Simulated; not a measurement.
A periodic structure is given below.

```yaml
crystal:
  lattice:
    - [5.25076, 0.00000, 0.00000]
    - [0.00000, 5.28797, 0.00000]
    - [-2.50399, 0.00000, 4.61902]
  atoms:
    - { symbol: Ti, position: [0.50000, 0.36833, 0.25000] }
    - { symbol: Ti, position: [0.50000, 0.63167, 0.75000] }
    - { symbol: O, position: [0.21199, 0.87929, 0.67169] }
    - { symbol: O, position: [0.78801, 0.12071, 0.32831] }
    - { symbol: O, position: [0.78801, 0.87929, 0.82831] }
    - { symbol: O, position: [0.21199, 0.12071, 0.17169] }
    - { symbol: Ti, position: [0.00000, 0.86833, 0.25000] }
    - { symbol: Ti, position: [0.00000, 0.13167, 0.75000] }
    - { symbol: O, position: [0.71199, 0.37929, 0.67169] }
    - { symbol: O, position: [0.28801, 0.62071, 0.32831] }
    - { symbol: O, position: [0.28801, 0.37929, 0.82831] }
    - { symbol: O, position: [0.71199, 0.62071, 0.17169] }
```

Give a crystallographic description of this input.

Its composition is TiO$_{2}$. The lattice is base-centred monoclinic and the space group C2/c (No. 15). The cell holds 12 atoms (4 Ti, 8 O), Z = 4. Ti sits among six O in a distorted octahedral arrangement at 1.89 to 1.95 Å. Each O is bonded to three Ti at 1.89 to 1.95 Å. Some metal-metal contacts may not be counted. The bonds build a three-dimensional framework.

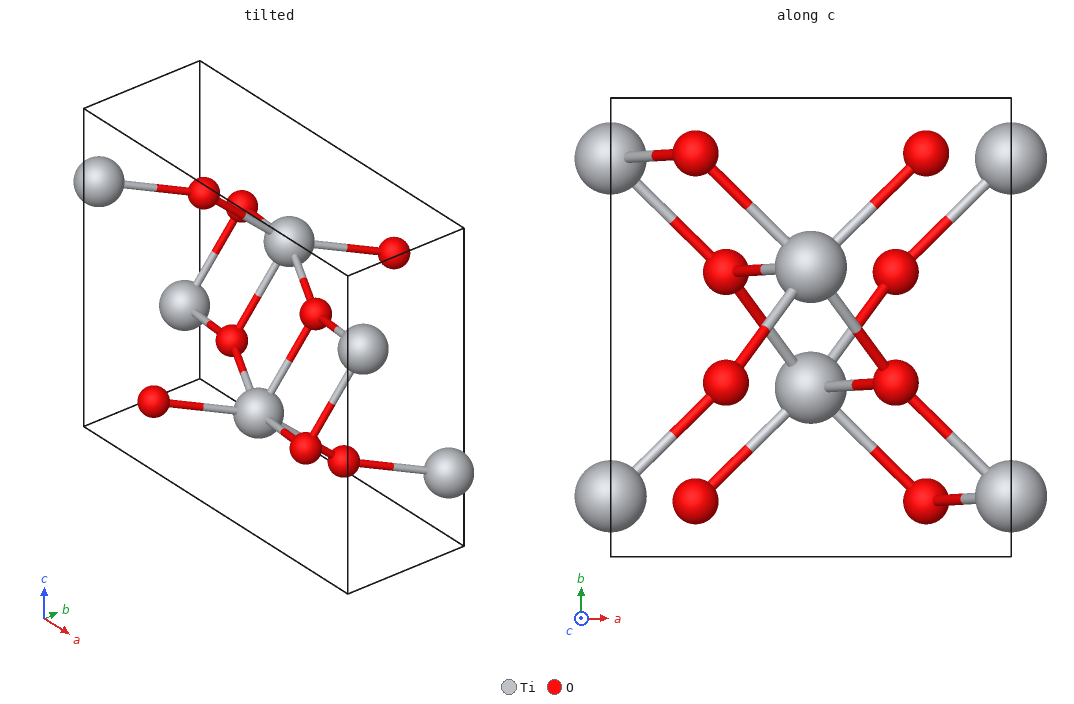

A ball-and-stick rendering, viewed slightly off an axis and along the c axis. Thin lines show the conventional unit cell, with boundary atoms drawn in all their periodic places.

Its origin is a structure listed in the Materials Project. Later steps of the study changed the cell or its atoms. The atoms were relaxed in a fixed cell with DFT LDA, scalar-relativistic, plane waves, PAW.

At this level of theory the run's own cell isn't at rest (compressed, at 6 GPa), so its distances can differ from those at equilibrium, the more so the softer the solid.

Run time: the LDA relaxation behind this (12 atoms in its input) took 2.6 min on one thread of Arm Neoverse V2, with a peak memory of 0.64 GiB. Command: `dft run input.yaml --threads 1 --pin off --max-ram 2560MiB --backend cpu --events-out ev --progress --plain --runs-dir out`. The host was shared, so the time is rough. The program was a development build.
